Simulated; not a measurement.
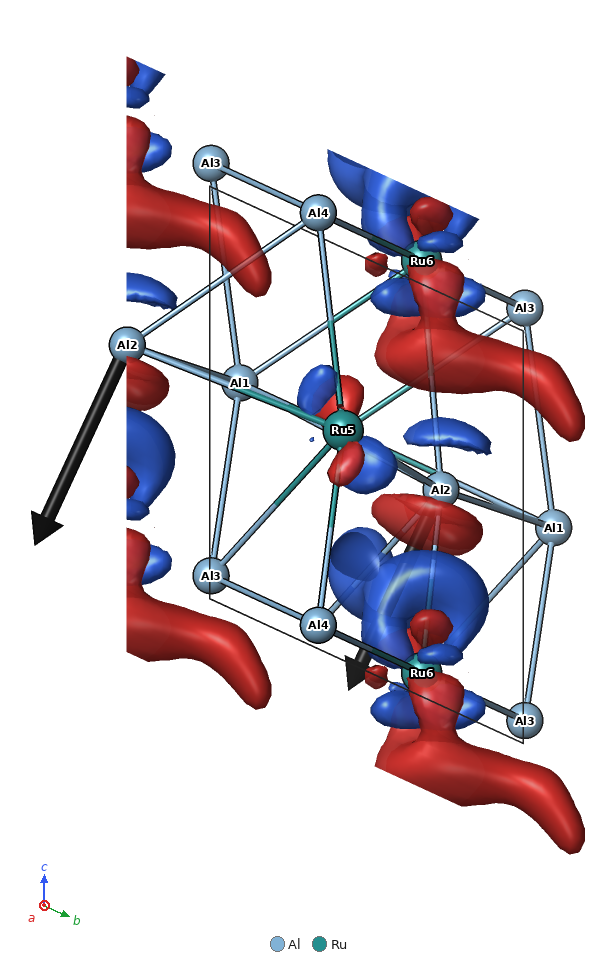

Figure 1: Al₂Ru. Al2 was moved by 0.15 Å along [−1 −1 −2] in the axes of the cell drawn (arrow, not to scale). Change of the density less the rigid motion of the neutral atom's own density: blue surfaces at +0.008 and red ones at −0.008 e/Å³, in the cell of the calculation (origin moved) seen along the a axis.

Space group Fddd; the calculation finds a residual pressure of about 4 GPa at this fixed cell. The cell comes from a database of computed structures, not from a measurement.

Theory: DFT PBE, scalar-relativistic, plane waves, PAW.

In a PAW calculation such maps are meaningful between the atoms, not at the nuclei.

**Describe the electronic response.**

About 0.09 e is rearranged in the cell. Outside the cores the largest gain lies at the edge of the masked core of Ru, and the largest loss, 0.019 e/Å³, lies 1.1 Å from a ruthenium nucleus and 1.6 Å from an aluminium one.

**How much does the computed force on the atom change?**

The force on it changes by 1.75 eV/Å along the move, against it: a stiffness of about 12 eV/Å² for this sublattice shift.

Run times: 2.9 min (moved atom) and 79 s (base cell), on 2 threads of Arm Neoverse N1, on a shared host.
